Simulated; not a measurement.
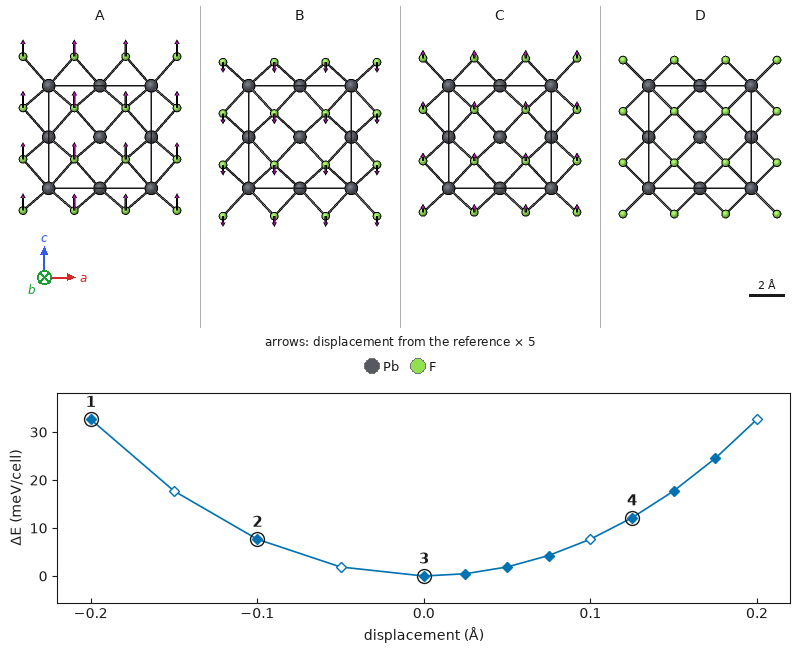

Energy scan for a crystal of PbF2 (Fm-3m), in which the whole F sublattice is shifted rigidly, towards the nearest copy of atom 3 (F) at 2.970 Å, all else fixed. The frames are shuffled; the numbered points of the plot belong to them. Hollow markers are points alike by symmetry, not computed again. Style: ball-and-stick. Shown: the conventional cell (4 times the calculation's cell), along the b axis. Purple arrows: displacements from the reference. Lengths and directions refer to the drawn axes.

Theory: DFT PBE+D3(BJ), scalar-relativistic, plane waves, PAW. Set-up: plane-wave cutoff 420 eV; k-point mesh 8 × 8 × 8; occupations gaussian; smearing width 0.05 eV; no spin polarisation. Energies (free energies at the smearing named) are counted from the cell as listed in its source, which wasn't relaxed.

Which frame belongs to which numbered point?

Point 1 is frame A (the displacement −0.20 Å, 32.7 meV/cell); 2 is frame C (the displacement −0.10 Å, 7.7 meV/cell); 3 is frame D (the displacement 0.00 Å, 0.0 meV/cell); 4 is frame B (the displacement 0.125 Å, 12.1 meV/cell). The lowest computed point lies at the displacement 0.00 Å (0.0 meV/cell). The end points stand at 32.7 meV/cell (−0.20 Å) and 32.7 meV/cell (0.20 Å). The curvature at zero is about 1.5 eV/Å² per cell. The well is symmetric. At the highest point the shortest interatomic distance is 2.46 Å, against 2.57 Å in the reference. The distortion takes the space group from Fm-3m to I4mm.

Cost: 9 of the runs behind this (PBE+D3(BJ) single point; inputs of 3 atoms) needed 1.7 to 5.5 s of wall time each (median 5.3 s), on one thread (processor not recorded). Launch command: `dft run input.yaml --threads 1 --pin off --max-ram 1228MiB --backend cpu --events-out ev --progress --plain --runs-dir out`. The program was a development build.
